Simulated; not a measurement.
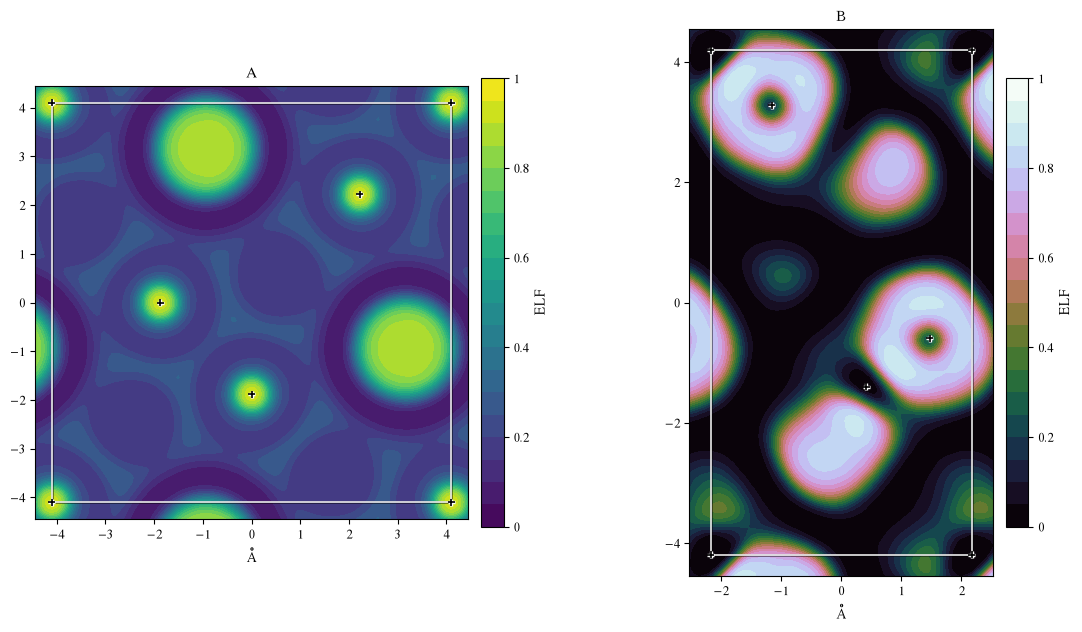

The electron localisation function of 2 systems, each on a plane through atoms (crosses mark nuclei in the plane).

The calculation used an electronic-structure code, DFT r2SCAN, scalar-relativistic, plane waves, PAW.

System 1: B$_{2}$O$_{3}$, the (010) plane of the conventional cell. Space group P3₁21.

```
CELL_PARAMETERS angstrom
4.34434 0.00000 0.00000
-2.17217 3.76231 0.00000
0.00000 0.00000 8.38971
ATOMIC_POSITIONS crystal
B 0.23022 0.39760 0.77532
B 0.60297 0.83262 0.10866
B 0.16795 0.77035 0.44199
B 0.83291 0.60297 0.89134
B 0.39760 0.22994 0.22468
B 0.77064 0.16766 0.55801
O 0.54638 0.40235 0.79527
O 0.59822 0.14403 0.12860
O 0.85655 0.45419 0.46193
O 0.14435 0.59827 0.87140
O 0.40230 0.54608 0.20473
O 0.45450 0.85622 0.53806
O 0.00036 0.15993 0.66672
O 0.84065 0.84043 0.00005
O 0.16014 0.00021 0.33338
```

System 2: BaCu$_{13}$, the (110) plane of the calculation cell. Space group Fm-3c; a structure from a database of computed crystals, not necessarily the ambient phase; computed without spin polarisation.

```
Ba Cu
1.0
     0.00000    5.80105    5.80105
     5.80105    0.00000    5.80105
     5.80105    5.80105    0.00000
Ba Cu
2 26
Direct
  0.25000 0.25000 0.25000
  0.75000 0.75000 0.75000
  0.50000 0.50000 0.50000
  0.00000 0.00000 0.00000
  0.79376 0.43505 0.56495
  0.29376 0.70624 0.06495
  0.06495 0.93505 0.29376
  0.29376 0.93505 0.70624
  0.93505 0.29376 0.06495
  0.93505 0.70624 0.29376
  0.06495 0.29376 0.70624
  0.56495 0.43505 0.20624
  0.20624 0.43505 0.79376
  0.43505 0.20624 0.56495
  0.20624 0.79376 0.56495
  0.43505 0.56495 0.79376
  0.56495 0.79376 0.43505
  0.79376 0.20624 0.43505
  0.79376 0.56495 0.20624
  0.06495 0.70624 0.93505
  0.70624 0.29376 0.93505
  0.70624 0.93505 0.06495
  0.29376 0.06495 0.93505
  0.93505 0.06495 0.70624
  0.70624 0.06495 0.29376
  0.56495 0.20624 0.79376
  0.43505 0.79376 0.20624
  0.20624 0.56495 0.43505
```

> Which map belongs to which system?

Panel A is system 2, BaCu$_{13}$: the plane holds Cu. Panel B is system 1, B$_{2}$O$_{3}$: the plane holds B and O. B–O (1.36 Å): the ELF peaks at about 0.90 between the atoms: a short, strongly polar bond.

Of two timed runs behind this (r2SCAN cell relaxation; inputs of 15 to 28 atoms), the shorter took 10 s of wall time and the longer 4.3 min, on 8 threads of AMD EPYC 9R45 (Zen 5) or Arm Neoverse V2. Launch command: `dft run input.yaml --threads 8 --pin off --max-ram 22528MiB --backend cpu --events-out ev --progress --plain --runs-dir out`. The hosts were shared, and the program was a development build.
